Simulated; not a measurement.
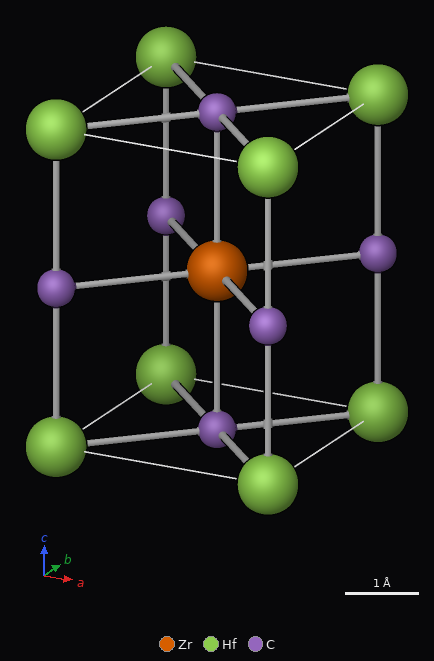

Normal modes of a crystal of HfZrC$_{2}$, space group P4/mmm (No. 123), at the zone centre. The picture is a ball-and-stick view of the cell of the calculation, seen from a free direction.

The calculation used DFT PBE, scalar-relativistic, plane waves, PAW. Set-up: plane-wave cutoff 420 eV; k-point mesh 12 × 12 × 10; occupations fermi dirac; smearing width 0.15 eV; no spin polarisation.

The frequencies depend somewhat on the k-mesh and the smearing.

Which optical modes does it have, at what frequencies, and is it stable there?

Answer. The calculation's cell holds 4 atoms, so there are 9 optical modes, in 6 levels. The optical modes span 3E_u + 3A₂u. No level is unstable.

```
level  symmetry  frequency (cm⁻¹)         activity
    1       E_u               179  infrared-active
    2       A₂u               227  infrared-active
    3       E_u               422  infrared-active
    4       A₂u               424  infrared-active
    5       E_u               474  infrared-active
    6       A₂u               552  infrared-active
```

In this calculation the crystal has no gap, so free carriers would screen its infrared response.

The displacement patterns (one member of each degenerate set):

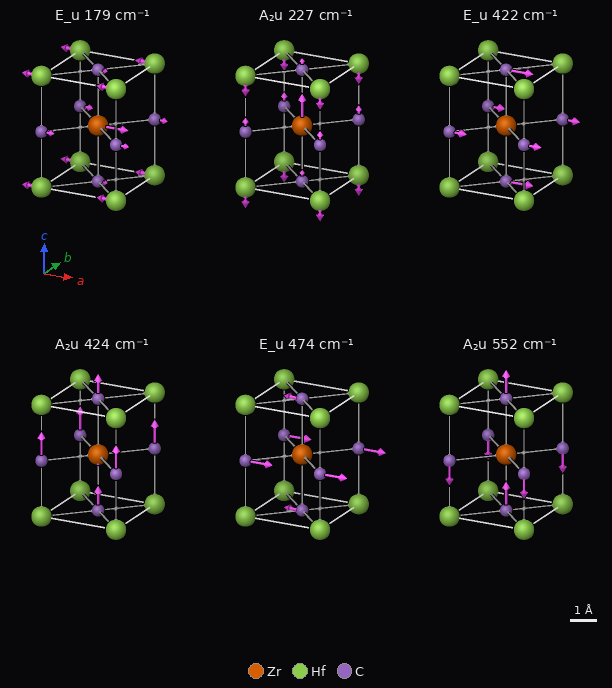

Cost: the PBE phonon run behind this took 34 min of wall time on 2 threads of Intel Xeon 6975P-C (Granite Rapids), with a peak memory of 3.4 GiB. The command was `dft run input.yaml --threads 2 --pin off --max-ram 6144MiB --backend cpu --events-out ev --progress --plain --runs-dir out`. The host was shared, and the program was a development build.
